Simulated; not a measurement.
Input structure:

```yaml
crystal:
  lattice:
    - [3.39394, 0.00000, 0.00000]
    - [-1.69697, 2.93924, 0.00000]
    - [0.00000, 0.00000, 18.86701]
  atoms:
    - { symbol: Zr, position: [0.66667, 0.33333, 0.32683] }
    - { symbol: Cl, position: [0.33333, 0.66667, 0.25654] }
    - { symbol: Cl, position: [0.66667, 0.33333, 0.08296] }
    - { symbol: Zr, position: [0.33333, 0.66667, 0.66016] }
    - { symbol: Cl, position: [0.00000, 0.00000, 0.58988] }
    - { symbol: Cl, position: [0.33333, 0.66667, 0.41629] }
    - { symbol: Zr, position: [0.00000, 0.00000, 0.99350] }
    - { symbol: Cl, position: [0.66667, 0.33333, 0.92321] }
    - { symbol: Cl, position: [0.00000, 0.00000, 0.74963] }
```

What would you see if this were drawn?

Chemical formula ZrCl2. The structure has R3m (No. 160) symmetry and a rhombohedral (trigonal R) lattice. One cell contains 3 Zr, 6 Cl, 9 atoms in all. About every Zr there are six Cl in a distorted trigonal prismatic arrangement at 2.37 to 2.59 Å. Each Cl atom is coordinated by three Zr in a trigonal pyramidal arrangement at 2.37 to 2.59 Å. Some metal-metal contacts may not be counted. The contacts within bonding distance build ZrCl2 layers parallel to (001).

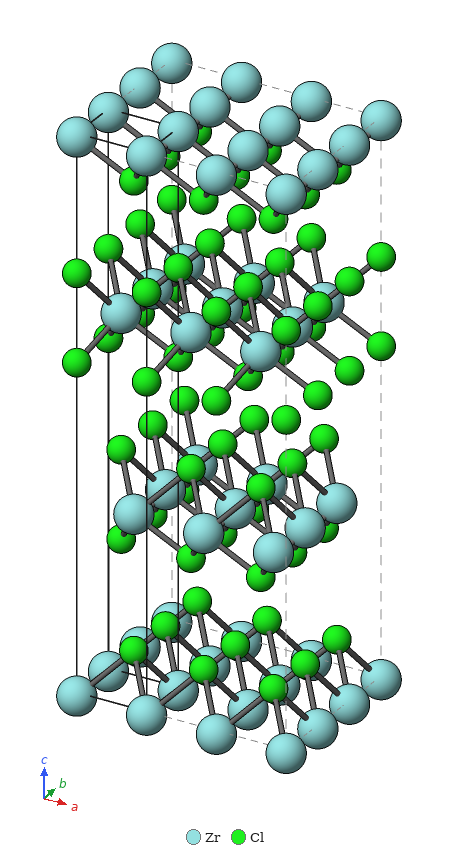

We look at a ball-and-stick model of the crystal slightly off an axis. 3×3×1 cells are drawn; the solid outline is the conventional unit cell. Colours: zirconium light teal, chlorine green.

The structure was taken from a structure as deposited in the Crystallography Open Database. The cell was then strained or its atoms displaced on purpose. The program was used for an electronic-structure calculation on it.

At this level of theory the cell isn't at rest (compressed, at 15 GPa and forces up to 4.7 eV/Å), so its distances can differ from those at equilibrium, the more so the softer the solid.

Cost: the PBE single point behind this (3 atoms in its input) took 4.9 s of wall time on one thread (processor not recorded). The program was a development build.
